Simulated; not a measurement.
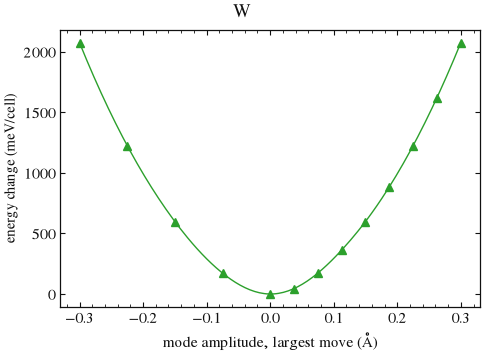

Plotted: energy change against mode amplitude for W, space group Fm-3m (No. 225).

Starting cell:
```xyz
2
Lattice="0.0000 -2.0086 -2.0086 0.0000 2.0086 -2.0086 4.0172 0.0000 0.0000" Properties=species:S:1:pos:R:3 pbc="T T T"
W     2.0086    0.0000   -2.0086
W     0.0000    0.0000    0.0000
```

Displacement pattern for amplitude 1 (x, y, z for each atom, in the order of the cell):
```tsv
atom	x	y	z
W1	1.00	0.00	0.00
W2	-1.00	0.00	0.00
```

Method: a normal mode of the cell frozen into a crystal at growing amplitude, by plane-wave density functional theory with PAW datasets, free energies less that of the undisturbed cell, pressure positive in compression; scalar-relativistic. Level: r2SCAN, no spin polarisation.

- wave cutoff: 500 eV
- k mesh: 22×22×16
- occupations: Gaussian
- smearing width: 0.15 eV
- k shift: (0, 0, 0) (mesh steps)
- start: relaxed

The points at mode amplitude −0.225, −0.075, 0.15 and 0.3 follow from computed ones by symmetry.

From this curve and the settings, what does the calculation give for the force along the mode and pressure at the same points?

The force along the mode falls from 12.9 eV/Å at mode amplitude −0.3000 Å to −12.9 eV/Å at 0.3000 Å, and changes sign near 0.000 Å. The pressure goes from 42.5 GPa at mode amplitude −0.3000 Å to 42.5 GPa at 0.3000 Å, not monotonically, with a low of 0.0 GPa at 0.0000 Å.

| mode amplitude, largest move (Å) | force along the mode (eV/Å) | pressure (GPa) |
| --- | --- | --- |
| −0.3000 | 12.9 | 42.5 |
| −0.2250 | 9.8 | 24.4 |
| −0.1500 | 6.9 | 11.1 |
| −0.0750 | 4.4 | 2.9 |
| 0.0000 | 0.0 | 0.0 |
| 0.0375 | −2.4 | 0.7 |
| 0.0750 | −4.4 | 2.9 |
| 0.1125 | −5.7 | 6.4 |
| 0.1500 | −6.9 | 11.1 |
| 0.1875 | −8.4 | 17.1 |
| 0.2250 | −9.8 | 24.4 |
| 0.2625 | −11.3 | 32.9 |
| 0.3000 | −12.9 | 42.5 |

Cost: 9 of the runs behind this (r2SCAN single point; inputs of 2 atoms) took 9.6 to 16 s of wall time each (median 12 s), on 2 threads of virtual AMD Turin (Zen 5). Launch command: `dft run input.yaml --threads 2 --pin off --max-ram 5120MiB --backend cpu --events-out ev --progress --plain --runs-dir out`. The hosts were shared, and the program was a development build.
